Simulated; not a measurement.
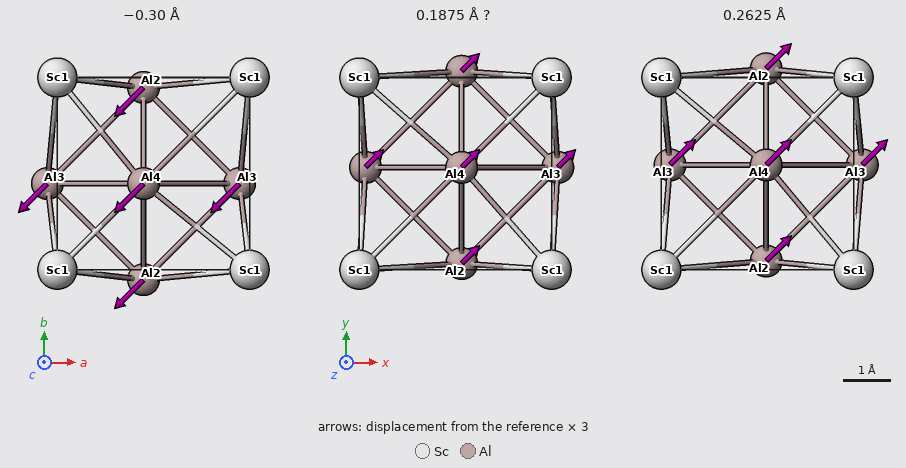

Energy scan for solid ScAl₃ (Pm-3m), in which the whole Al sublattice is shifted rigidly, along Cartesian [1 1 0], all else fixed. The picture is a ball-and-stick view of the cell of the calculation, seen along the c axis. Purple arrows: displacements from the reference.

These are results of DFT PBE, scalar-relativistic, plane waves, PAW, not measurements. (plane-wave cutoff 420 eV; k-point mesh 12 × 12 × 12; occupations gaussian; smearing width 0.15 eV; no spin polarisation). Energies (free energies at the smearing named) are counted from the relaxed crystal.

```tsv
displacement (Å)	E − E(ref) (meV/cell)
−0.3000	431
−0.1500	106
0.0000	0
0.0375	7
0.0750	26
0.1125	59
0.1875	?
0.2250	240
0.2625	328
```

**One row is withheld. What is its energy?**

A straight line between the two neighbours gives 180 meV/cell. A cubic through the four nearest rows (0.0750, 0.1125, 0.2250, 0.2625) gives, with Lagrange weights, (−0.2000)(26) + (0.5000)(59) + (1.0000)(240) + (−0.3000)(328) = 166 meV/cell. The calculation gives 166 meV/cell, so the cubic is right to the digits shown and the straight line 14 meV/cell too high, as the curve bends upwards here.

The whole profile:

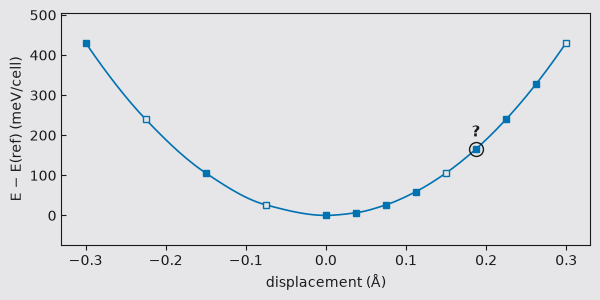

Run times: 9 of the runs behind this (PBE single point; inputs of 4 atoms) took 4.2 to 38 s of wall time each (median 26 s), on one thread of Arm Neoverse V2. Launch command: `dft run input.yaml --threads 1 --pin off --max-ram 2560MiB --backend cpu --events-out ev --progress --plain --runs-dir out`. The hosts were shared, so the times are rough. The program was a development build.
